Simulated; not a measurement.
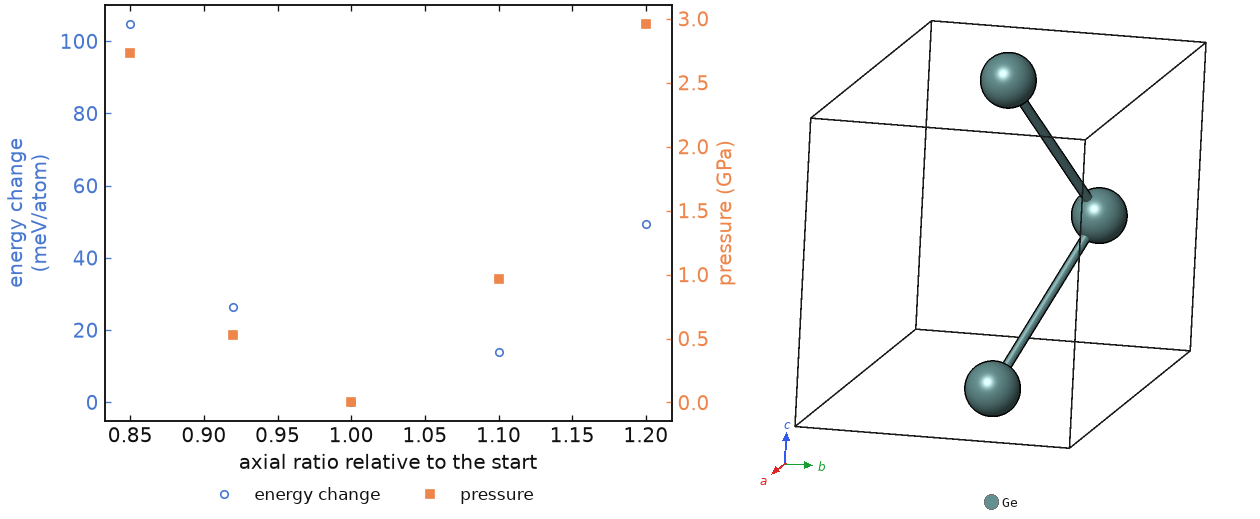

Method: deformation of a crystal at fixed volume, lengths along the axis scaled against those across it, fractional coordinates fixed, by plane-wave density functional theory with PAW datasets, free energies less that of the undisturbed cell, pressure positive in compression; scalar-relativistic. Level: r2SCAN, no spin polarisation.

wave cutoff 500 eV; k mesh 26×26×26; occupations Gaussian; smearing width 0.15 eV; k shift (0, 0, 0) (mesh steps); start relaxed; path tetragonal; axis direction (0, 0, 1) (Cartesian unit vector).

Structure:
```yaml
crystal:
  lattice:
    - [-2.57349, 2.57349, 1.40909]
    - [2.57349, -2.57349, 1.40909]
    - [2.57349, 2.57349, -1.40909]
  atoms:
    - { symbol: Ge, position: [0.25000, 0.75000, 0.50000] }
    - { symbol: Ge, position: [0.50000, 0.50000, 0.00000] }
```

Figure. Energy change and pressure against relative axial ratio for Ge, space group I4_1/amd (No. 141). The cell is drawn beside the plot.

The energy change is 105 meV/atom at relative axial ratio 0.85 and 49 meV/atom at 1.20; the lowest computed point is at relative axial ratio 1.00 (0 meV/atom), and no other minimum shows. The pressure goes from 2.734 GPa at relative axial ratio 0.85 to 2.960 GPa at 1.20, not monotonically, with a low of 0.002 GPa at 1.00.

Caveats: the atomic fractions, and in a volume scan the shape, are frozen while scaling, which makes layered, chain and framework solids too stiff.

Run times: 5 of the runs behind this (r2SCAN single point; inputs of 2 atoms) took 2.5 to 3.7 min of wall time each (median 2.7 min), on one thread of Intel Xeon at 2.5 GHz (Skylake/Cascade Lake). Launch command: `dft run input.yaml --threads 1 --pin off --max-ram 2560MiB --backend cpu --events-out ev --progress --plain --runs-dir out`. The hosts were shared, and the program was a development build.
